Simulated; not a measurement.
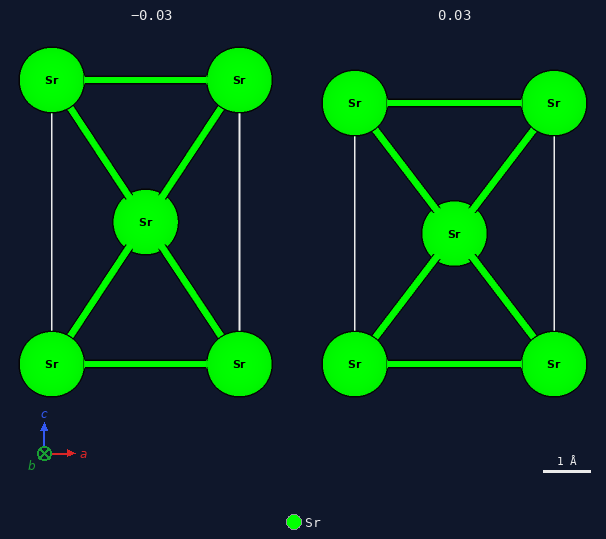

Crystalline Sr (set up in Fm-3m), under biaxial strain in the a–b plane (c relaxed, atoms fixed by symmetry), with energies (extrapolated to zero smearing) counted from the relaxed crystal, which is the row at zero; the cubic crystal is set up in a tetragonal cell with a = a(cubic)/√2 and c = a(cubic). The picture shows the first and the last member. The picture is a ball-and-stick view of the cell of the calculation, seen along the b axis.

Computed with an electronic-structure code: DFT PBEsol, scalar-relativistic, plane waves, PAW. Settings: plane-wave cutoff 420 eV; k-point mesh 12 × 12 × 10; occupations gaussian; smearing width 0.1 eV; no spin polarisation; force threshold 0.008 eV/Å.

| strain | energy (meV/atom) | a (Å) | c (Å) |
| --- | --- | --- | --- |
| −0.03 | 4.49 | 4.058 | 6.146 |
| −0.02 | ? | ? | ? |
| −0.01 | 0.62 | 4.141 | 5.997 |
| 0.0 | 0.00 | 4.183 | 5.916 |
| 0.01 | 0.15 | 4.225 | 5.834 |
| 0.02 | 0.94 | 4.267 | 5.744 |
| 0.03 | 2.22 | 4.309 | 5.647 |

Question: Fill in the missing row.

Answer: A parabola through three neighbouring rows (−0.03, −0.01, 0.0) gives, with Lagrange weights, (0.3333)(4.49) + (1.0000)(0.62) + (−0.3333)(0.00) = 2.12 meV/atom. The calculation gives 2.09 meV/atom (a = 4.099 Å, c = 6.073 Å). The estimate is 0.03 meV/atom too high. From the first member to the last: Sr–Sr 4.058 → 4.309 Å, Sr–Sr 4.204 → 4.154 Å.

The whole series:

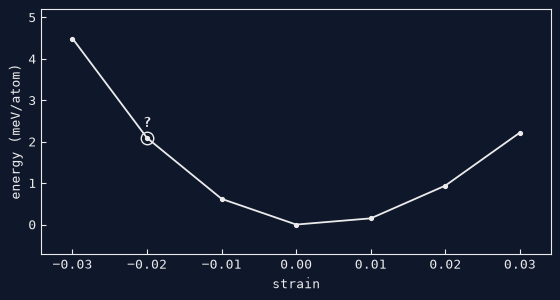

Whether another phase lies lower wasn't checked.

Wall time of the runs with 2 atoms in the input, where recorded: PBEsol single point, 12 s on one thread of Arm Neoverse V1; PBEsol cell relaxation (6 runs), 35 to 40 s each on one thread of Intel Xeon Platinum 8488C (Sapphire Rapids). Launch command: `dft run input.yaml --threads 1 --pin off --max-ram 2560MiB --backend cpu --events-out ev --progress --plain --runs-dir out`. This isn't a like-for-like benchmark. The hosts were shared, and the program was a development build.
